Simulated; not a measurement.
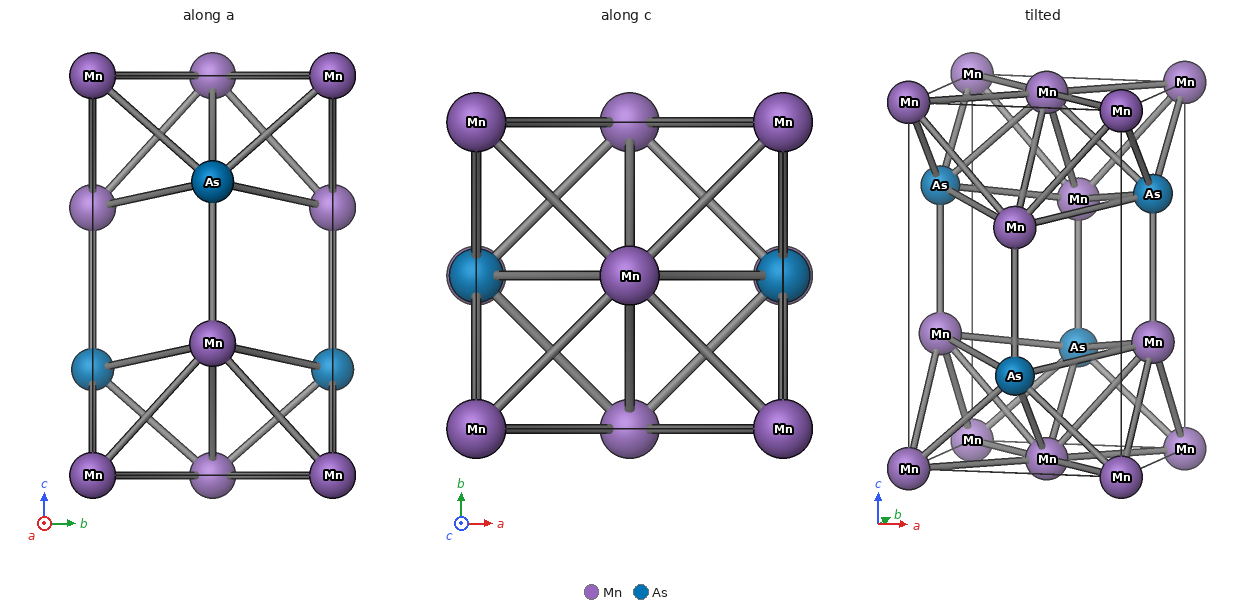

Crystal structure, ball-and-stick style, seen along the a axis, along the c axis and slightly off an axis. The conventional unit cell is outlined; an atom on or near a face, edge or corner is repeated at each equivalent position.

The lattice constants are a = 3.89 Å, b = 3.89 Å, c = 6.48 Å, α = 90.00°, β = 90.00°, γ = 90.00°.

A stick is drawn for As–Mn up to 3.29 Å, Mn–Mn up to 3.00 Å (cut-off distances).

### What ratio of elements does the structure have?

Mn2As. The cell holds 4 Mn, 2 As, counting shared atoms by their share.

### Which of the 230 space groups is it?

P4/nmm (No. 129), with Mn on 2a, Mn on 2c and As on 2c.

### What is the topology of the bonding, in broad terms?

The bonds build a three-dimensional framework.

Origin of the cell: a structure as deposited in the Crystallography Open Database. Earlier steps of the study may have refined or changed the cell and positions. The program was used for an electronic-structure calculation on it.

At this level of theory the cell isn't at rest (stretched, at -35 GPa and force components up to 0.9 eV/Å), so its distances can differ from those at equilibrium, the more so the softer the solid.

A run of the PBEsol single point behind this (6 atoms in its input) took 30 s on one thread of Arm Neoverse V2, with a peak memory of 0.56 GiB. The command was `dft run input.yaml --threads 1 --pin off --max-ram 2560MiB --backend cpu --events-out ev --progress --plain --runs-dir out`. The host was shared, so the time is rough. The program was a development build.
